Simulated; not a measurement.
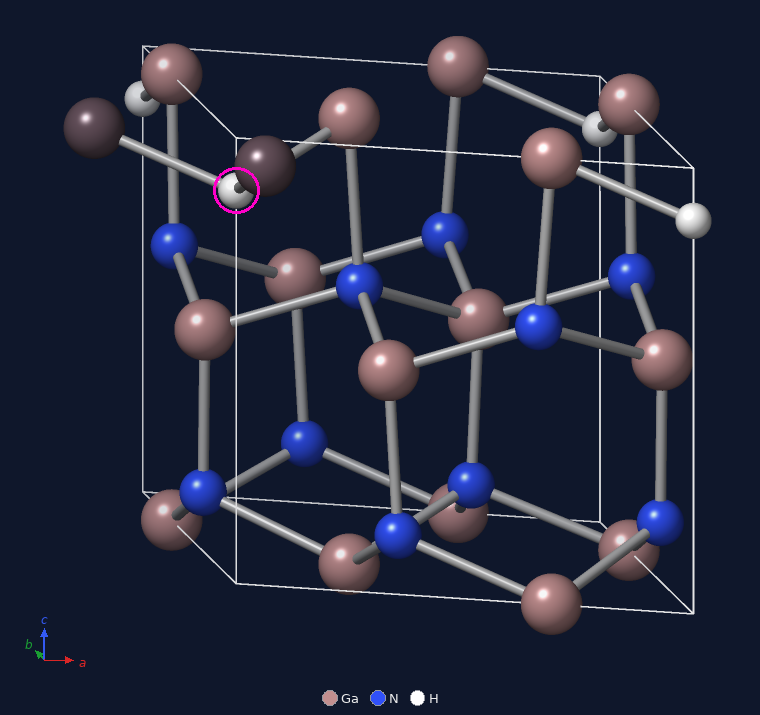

This ball-and-stick model is shown slightly off an axis. Lines trace the edges of the conventional unit cell. The neighbours of the ringed atom that lie outside the box are added in fainter colours.

The box has a = 5.57 Å, b = 5.57 Å, c = 5.24 Å, α = 90.00°, β = 90.00°, γ = 120.00°.

Treated as bonds: Ga–H up to 2.09 Å, Ga–N up to 2.47 Å (cut-off distances).

Question: Read off the composition.

Answer: Ga6HN6. The cell holds 6 Ga, 1 H, 6 N, counting shared atoms by their share.

Question: One atom is circled. What is it, and what surrounds it?

Answer: It is the only hydrogen atom in the cell, bonded to three Ga in a trigonal pyramidal arrangement at about 1.8 Å.

Question: Which space group does it belong to?

Answer: P31m (No. 157), with Ga on 3c, Ga on 3c, N on 3c, N on 3c and H on 1a.

Question: How many neighbours does N have, and of what kind?

Answer: Four Ga in a distorted tetrahedral arrangement at about 1.9 to 2.0 Å.

Question: What kind of network do the bonds form?

Answer: The bonds build a three-dimensional framework.

Provenance: a structure listed in the Materials Project, repeated into a supercell with a point defect put in. Later steps of the study changed the cell or its atoms. It was run through an electronic-structure code as a DFT input.

Run time: a run of the PBE path search behind this (13 atoms in its input) took 75 s of wall time on 4 threads of Arm Neoverse V2, with a peak memory of 0.9 GiB. Command: `dft run input.yaml --threads 4 --pin off --max-ram 10240MiB --backend cpu --events-out ev --progress --plain --runs-dir out`. The host was shared, so the time is rough. The program was a development build.
